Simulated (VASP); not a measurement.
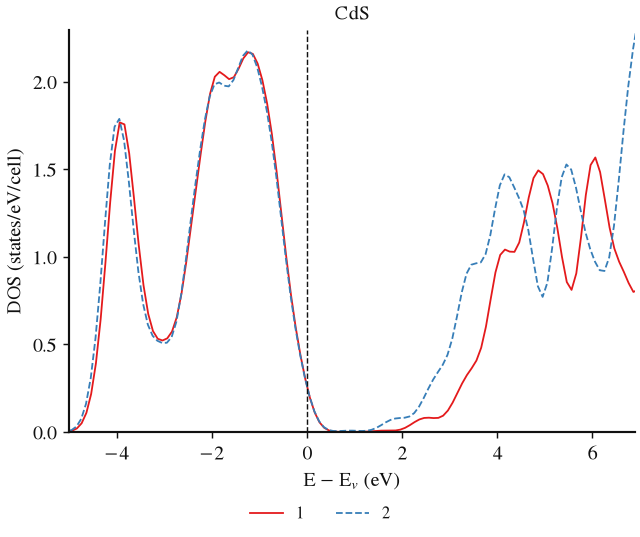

Total densities of states of zincblende CdS, space group F-43m (No. 216), 2 atoms in the primitive cell (cubic a = 5.835 Å), by two methods on the same cell. The DOS curves are built from the levels of the k mesh with Gaussians 0.55 eV wide, which also blur the band edges; ripples of that width can come from the mesh. Each is counted from its own valence-band top.

> Which curve is which? The methods: LDA, r2SCAN.

1 is r2SCAN; 2 is LDA. r2SCAN gives a gap of 1.59 eV and LDA gives a gap of 0.89 eV.

Settings. r2SCAN: VASP PAW PBE potentials, release 64 (Cd, S), no spin polarisation, no spin-orbit coupling, 8×8×8 k mesh, 520 eV cutoff, Gaussian smearing of 0.03 eV (VASP 6.6.1). LDA: VASP PAW LDA potentials, release 64 (Cd, S), no spin polarisation, no spin-orbit coupling, 8×8×8 k mesh, 520 eV cutoff, Gaussian smearing of 0.03 eV (VASP).

Gaps are the smallest over all k points computed. LDA, GGA and most meta-GGA functionals understate gaps. The usual form of CdS is wurtzite, though both occur. r2SCAN: the PAW data sets were made with another functional.

Wall times with 2 atoms in the input: LDA band structure, 43 s; r2SCAN band structure, 2.7 min. They ran on one MPI rank of Intel Xeon 6975P-C (Granite Rapids). Launch command: `mpirun -np 1 vasp_std > vasp.out`. This isn't a like-for-like benchmark. The hosts were shared with other jobs.
